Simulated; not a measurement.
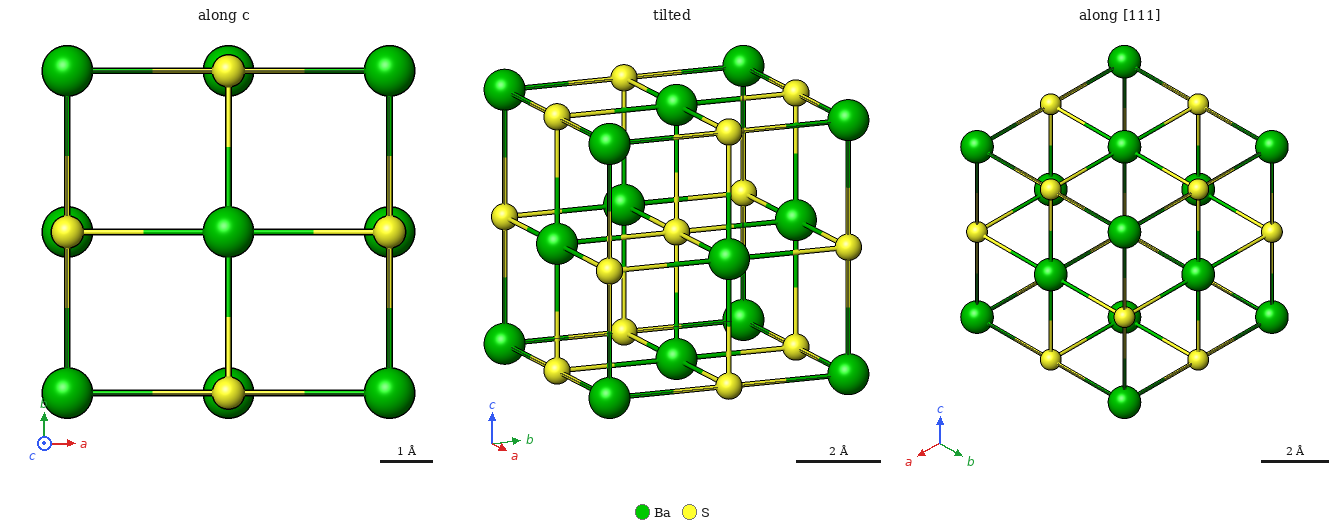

The image is a ball-and-stick drawing of a crystal, viewed along the c axis, slightly off an axis and along [111]. One conventional unit cell is framed, with atoms on its boundary repeated.

Cell: a = 6.257 Å, b = 6.257 Å, c = 6.257 Å, α = 90.00°, β = 90.00°, γ = 90.00°.

Formula?

Answer. BaS. The cell holds 4 Ba, 4 S, counting shared atoms by their share.

What kind of lattice is this?

Answer. Face-centred cubic.

Which space group does it belong to?

Answer. Fm-3m (No. 225), with Ba on 4a and S on 4b.

Give the prototype.

Answer. Rock salt (NaCl type).

How is S coordinated?

Answer. Each S has six Ba in an octahedral arrangement at about 3.1 Å.

How do the bonded atoms link up through the crystal?

Answer. The bonds build a three-dimensional framework.

The structure comes from a structure as deposited in the Crystallography Open Database. The cell was then strained or its atoms displaced on purpose. The program was used for an electronic-structure calculation on it.

At this level of theory the cell isn't at rest (compressed, at 4 GPa), so its distances can differ from those at equilibrium, the more so the softer the solid.

Cost: the run behind this (2 atoms in its input) took 2.8 s (wall time) on one thread of Intel Xeon Platinum 8488C (Sapphire Rapids), with a peak memory of 0.43 GiB. Launch command: `dft run input.yaml --threads 1 --pin off --max-ram 3072MiB --backend cpu --events-out ev --progress --plain --runs-dir out`. The host was shared, so the time is rough. The program was a development build.
